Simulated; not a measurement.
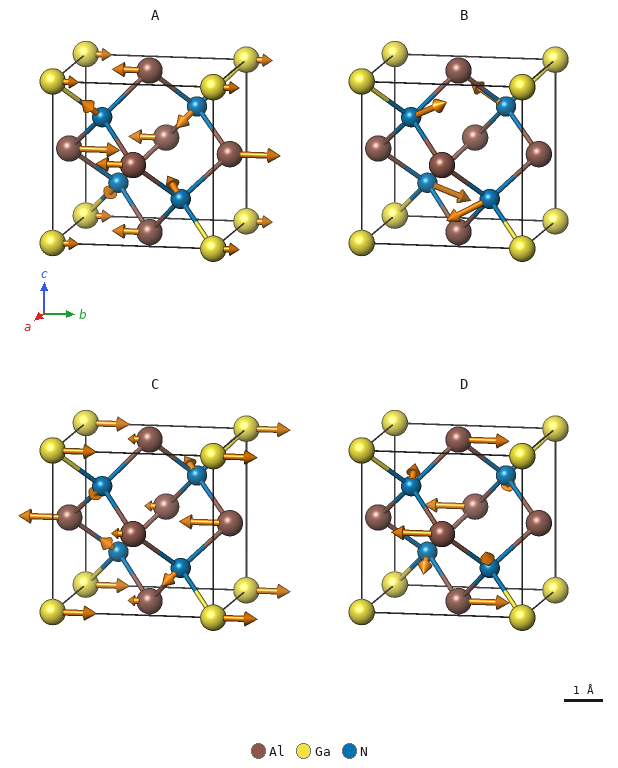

Four optical modes of a crystal of Al3GaN4 at the zone centre, in no order (one member of each degenerate set). The orange arrows give the relative displacements of the atoms. A ball-and-stick model of the cell of the calculation, seen slightly off an axis.

All numbers below come from an electronic-structure code, DFT PBEsol, scalar-relativistic, plane waves, PAW. Settings: plane-wave cutoff 420 eV; k-point mesh 6 × 6 × 6; occupations gaussian; smearing width 0.05 eV; no spin polarisation.

Frequencies are those without the non-analytic (LO–TO) term.

**Rank the modes by frequency, softest first.**

C (242 cm⁻¹), D (327 cm⁻¹), A (518 cm⁻¹), B (701 cm⁻¹). C, T₂: It mainly bends the Al–N, Ga–N bonds; the kinetic energy is shared as Ga 52 %, Al 34 %, N 14 %. D, T₁: The Ga atoms stay at rest; atoms of one kind move against one another, with no net shift of any sublattice; it mainly bends the Al–N, Ga–N bonds; the kinetic energy is shared as Al 80 %, N 20 %. A, T₂: The kinetic energy is shared as Al 62 %, N 25 %, Ga 13 %. B, E: The Al and Ga atoms stay at rest; atoms of one kind move against one another, with no net shift of their sublattice; it stretches short Al–N bonds (1.90 Å).

Run time: a run of the PBEsol phonon calculation behind this needed 40 s (wall time) on 2 threads of Arm Neoverse V1, with a peak memory of 0.5 GiB. Command: `dft run input.yaml --threads 2 --pin off --max-ram 5120MiB --backend cpu --events-out ev --progress --plain --runs-dir out`. The host was shared, so the time is rough. The program was a development build.
